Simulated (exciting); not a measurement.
## Energy of AgRh along an even scaling of the cell

System: AgRh (P-6m2, 2 atoms in the cell).
Method: Kohn-Sham DFT of a periodic cell, PW86PBE, all-electron LAPW+lo, shipped species files, no spin polarisation (exciting sodium).

The 7 runs differ only in the geometry, by an even scaling of the cell at fixed fractional positions. The structure derives from a Materials Project entry.

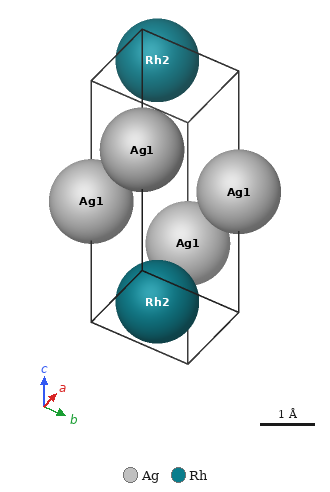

Figure 1. The structure of run 4 (spheres-only view of the cell of the calculation, seen at an oblique angle; atoms are numbered from 1 in the order of the input). An atom can appear more than once, as a periodic image.

### Input of run 4
```
<input>
  <title>AgRh</title>
  <structure speciespath="./" tshift="false">
    <crystal scale="5.2488809846">
      <basevect>1.000000000003 0.000000000000 0.000000000000</basevect>
      <basevect>-0.500000000001 0.866025403794 0.000000000000</basevect>
      <basevect>0.000000000000 0.000000000000 1.731214872082</basevect>
    </crystal>
    <species speciesfile="Ag.xml" rmt="2.3">
      <atom coord="0.000000000000 0.000000000000 0.500000000000"/>
    </species>
    <species speciesfile="Rh.xml" rmt="2.3">
      <atom coord="0.666666666700 0.333333333300 0.000000000000"/>
    </species>
  </structure>
  <groundstate do="fromscratch" ngridk="7 7 3" rgkmax="9" gmaxvr="14" lmaxapw="10" lmaxmat="10" lmaxvr="8" stype="Fermi Dirac" swidth="0.00367493" nempty="18" ValenceRelativity="iora*" epsengy="1e-05" epspot="1e-05" maxscl="60" outputlevel="normal">
    <libxc exchange="XC_GGA_X_PW86" correlation="XC_GGA_C_PBE"/>
  </groundstate>
</input>
```

Command:
```bash
OMP_NUM_THREADS=1 exciting_smp
```

Lattice vectors (Å) and fractional positions of run 4:
```
   2.777588    0.000000    0.000000
  -1.388794    2.405462    0.000000
   0.000000    0.000000    4.808602
Ag  0.000000  0.000000  0.500000
Rh  0.666667  0.333333  0.000000
```

Run 6 has the same physical settings and fractional positions; its lattice vectors (Å) are:
```
   2.814140    0.000000    0.000000
  -1.407070    2.437116    0.000000
   0.000000    0.000000    4.871880
```

### Results, with one run withheld

```csv
run,volume per atom (Å³),"free energy per atom, from the lowest run given (meV)"
1,15.100,77.61
2,15.421,46.47
3,15.743,23.62
4,16.064,8.94
5,16.385,0.38
6,16.707,?
7,17.028,0.00
```

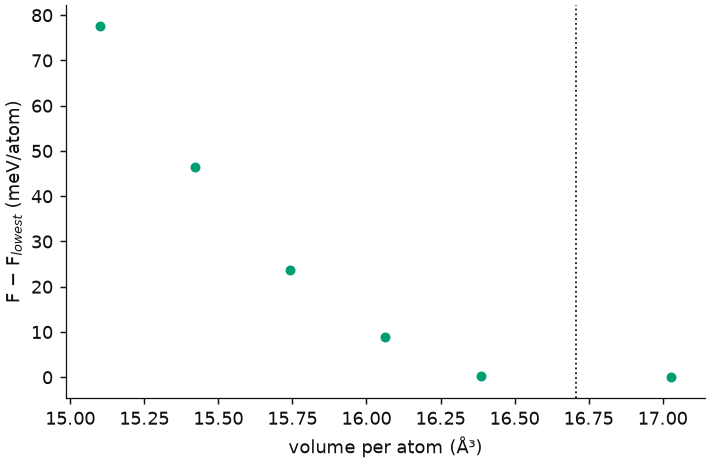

Figure 2. Free energy per atom of the runs given; the dotted line marks run 6.

Fit the runs given and predict run 6.

A cubic polynomial in V^(−2/3) (the Birch–Murnaghan form), fitted to the 6 runs given, misses them by at most 0.16 meV per atom. With x = V^(−2/3) − 0.15791 Å⁻², it reads F = 13.93 + 6700.1 x + 7.1842e+05 x² + 5.2382e+06 x³ (meV per atom). At run 6 it gives −2.27 meV per atom, and the run itself gives −2.74. The fit has its minimum at 16.713 Å³ per atom, where V d²F/dV² gives 128 GPa. Cell shape and fractional positions are held, so this is the stiffness under even scaling; the relaxed bulk modulus wasn't computed.

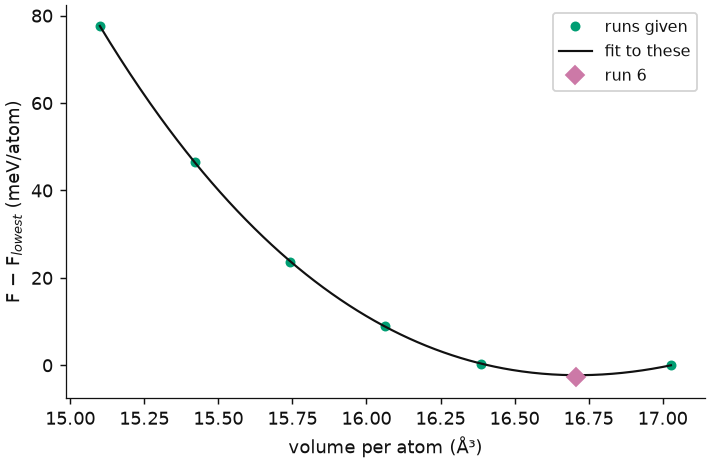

Figure 3. The fit and the withheld run.

### Some lines of the output (run 6)
```
[...]
 Absolute change in total energy   (target) :  0.116144E-03  ( 0.100000E-04)
 Total energy                               :    -10103.47907730
 Fermi energy                               :         0.31462216
 DOS at Fermi energy (states/Ha/cell)       :        92.32909332
 Absolute change in total energy   (target) :  0.282909E-04  ( 0.100000E-04)
 Total energy                               :    -10103.47907828
 DOS at Fermi energy (states/Ha/cell)       :        92.32912464
 Absolute change in total energy   (target) :  0.982984E-06  ( 0.100000E-04)
 Total energy                               :    -10103.47908132
 Fermi energy                               :         0.31462215
 DOS at Fermi energy (states/Ha/cell)       :        92.32913359
 Absolute change in total energy   (target) :  0.304003E-05  ( 0.100000E-04)
 Total energy                               :    -10103.47908414
 DOS at Fermi energy (states/Ha/cell)       :        92.32910519
```

Run times: 7 timed runs behind this (PW86PBE equation of state; inputs of 2 atoms) took 45 to 56 s of wall time each (median 50 s), on one thread of Arm Neoverse V2. The hosts were shared with other jobs, which can slow a run.
